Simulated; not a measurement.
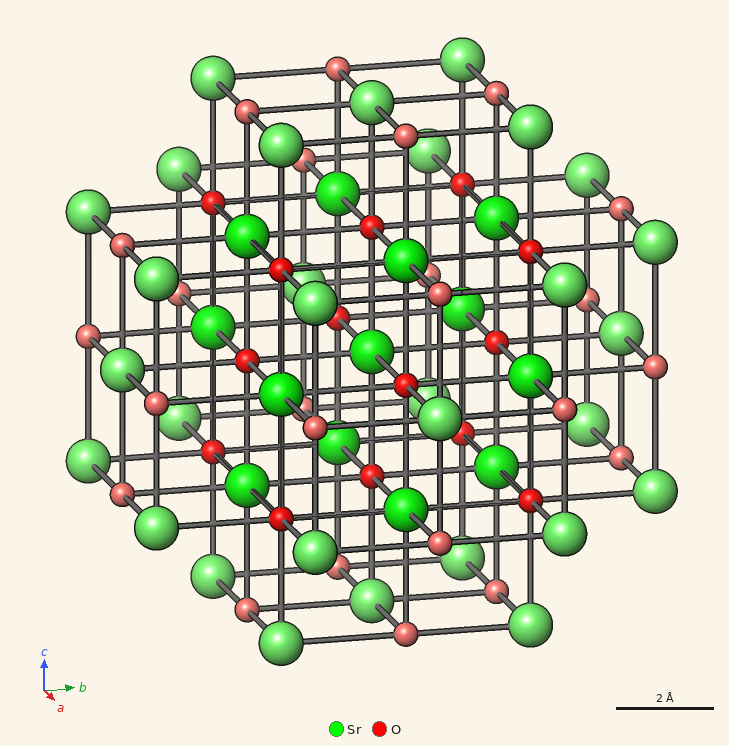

An orthographic ball-and-stick view of the structure, slightly off an axis. One conventional unit cell is framed, with atoms on its boundary repeated. Atoms of adjacent cells appear where they bond to atoms in the box, in fainter colours.

The box has a = 5.382 Å, b = 5.382 Å, c = 5.382 Å, α = 90.00°, β = 90.00°, γ = 90.00°.

### Read off the composition.

SrO. The cell holds 4 Sr, 4 O, counting shared atoms by their share.

### What are the crystal system and the lattice centring?

Face-centred cubic.

### Name the space group.

Fm-3m (No. 225), with Sr on 4b and O on 4a.

### Which prototype does it follow?

Rock salt (NaCl type).

Starting structure: a structure listed in the Materials Project. Earlier steps of the study may have refined or changed the cell and positions. It was the input of a calculation with the program.

Run time: the PBE single point behind this (2 atoms in its input) took 1.6 s on one thread (processor not recorded). The command was `dft run input.yaml --threads 1 --pin off --max-ram 1331MiB --backend cpu --events-out ev --progress --plain --runs-dir out`. The program was a development build.
